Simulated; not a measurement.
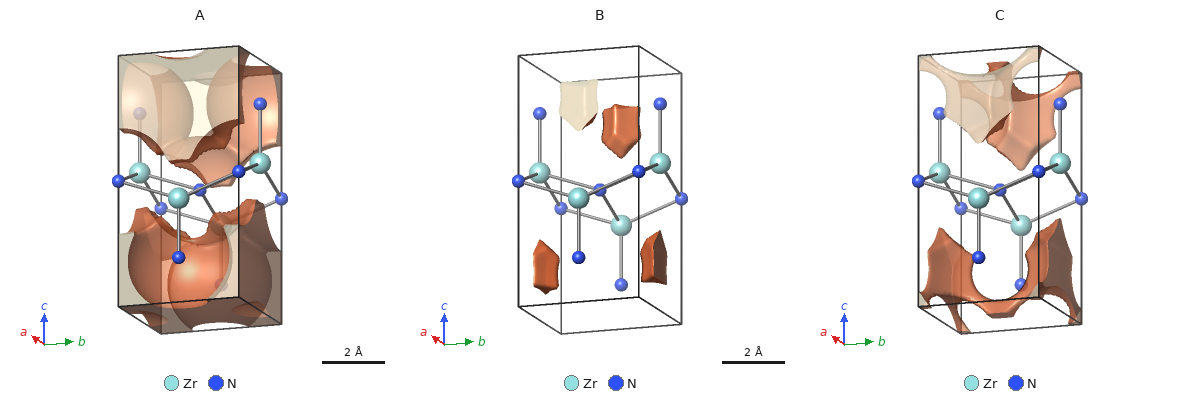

Three surfaces of the space that a probe's centre can reach in BaZrN2 (P4/nmm), computed for probe radii of 0.45, 0.95, 1.20 Å, in shuffled order. Pale faces close the region where the drawn box cuts it.

The atoms' radii are Shannon crystal radii (six-coordinate where tabulated): Zr 0.86 Å, N 1.32 Å. The Ba atoms were taken out first, so the holes are those of the remaining framework.

The cell is taken from the input geometry of an electronic-structure calculation (not necessarily at equilibrium).

```
CELL_PARAMETERS angstrom
4.18039 0.00000 0.00000
0.00000 4.18039 0.00000
0.00000 0.00000 8.43382
ATOMIC_POSITIONS crystal
Ba 0.50000 0.00000 0.15296
Ba 0.00000 0.50000 0.84704
Zr 0.00000 0.50000 0.41289
Zr 0.50000 0.00000 0.58711
N 0.50000 0.00000 0.82331
N 0.00000 0.50000 0.17669
N 0.50000 0.50000 0.50000
N 0.00000 0.00000 0.50000
```

Which panel belongs to which radius, and what does each show?

Answer. A: 0.45 Å, a two-dimensional network in layers parallel to (001), 38 % of the volume. C: 0.95 Å, a two-dimensional network in layers parallel to (001), 7.6 % of the volume. B: 1.20 Å, isolated pockets that do not connect across cells, 1.8 % of the volume. The larger the probe, the smaller the space left to it.

Time and hardware: the PBE single point behind this (16 atoms in its input) took 3.6 s of wall time on 4 threads (processor not recorded). Command: `dft run input.yaml --threads 4 --pin off --max-ram 5120MiB --backend cpu --events-out ev --progress --plain --runs-dir out`. The program was a development build.
